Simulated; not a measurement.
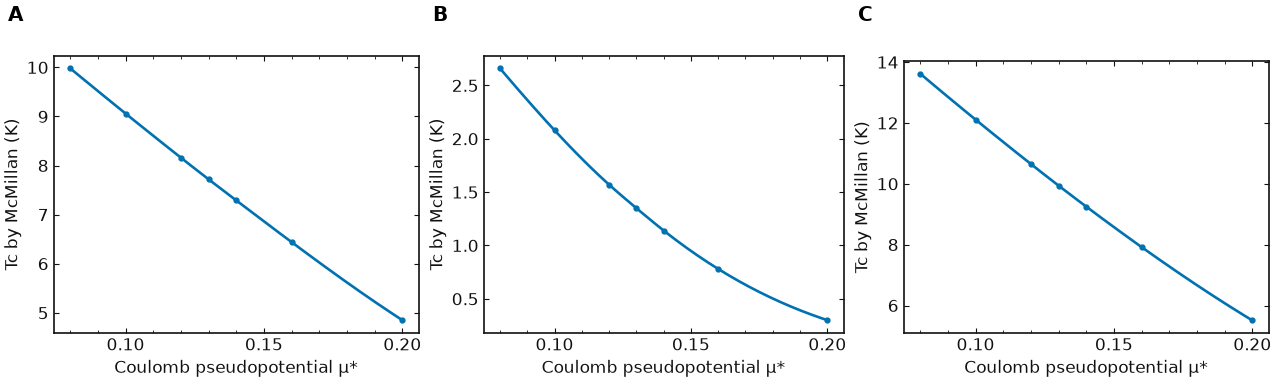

Each panel shows the Tc by McMillan against Coulomb pseudopotential μ* for one of these solids: Sn₂Ir, Fm-3m (No. 225), 22.2 Å³/atom; Ta, Im-3m (No. 229), 18.3 Å³/atom; TaC, Fm-3m (No. 225), 11.2 Å³/atom.

Calculation: plane-wave density functional theory, PAW datasets, Methfessel-Paxton smearing 0.2 eV: electron-phonon coupling from a displaced supercell and closed forms of the transition temperature against the Coulomb pseudopotential; spin fluctuations left out. Level: PBE, no spin polarisation.

Q: Which panel belongs to which solid?

A: A is Ta (Tc by McMillan from 4.85 K to 9.98 K); B is Sn₂Ir (Tc by McMillan from 0.30 K to 2.66 K); C is TaC (Tc by McMillan from 5.51 K to 13.62 K).

For Sn₂Ir, limits of the calculation: no spin-orbit coupling, which matters for these elements; not converged in the fine mesh; small supercell, couplings not converged in it.

For Ta, limits of the calculation: no spin-orbit coupling, which matters for these elements; not converged in the fine mesh; small supercell, couplings not converged in it.

For TaC, limits of the calculation: no spin-orbit coupling, which matters for these elements; small supercell, couplings not converged in it.

Run times: 3 timed runs behind this (PBE phonon) took 3 to 5.1 min of wall time each, on 8 threads of Intel Xeon at 2.5 GHz (Skylake/Cascade Lake). Launch command: `dft run input.yaml --threads 8 --pin off --max-ram 15360MiB --backend cpu --events-out ev --progress --plain --runs-dir out`. The hosts were shared with other jobs. The program was a development build.
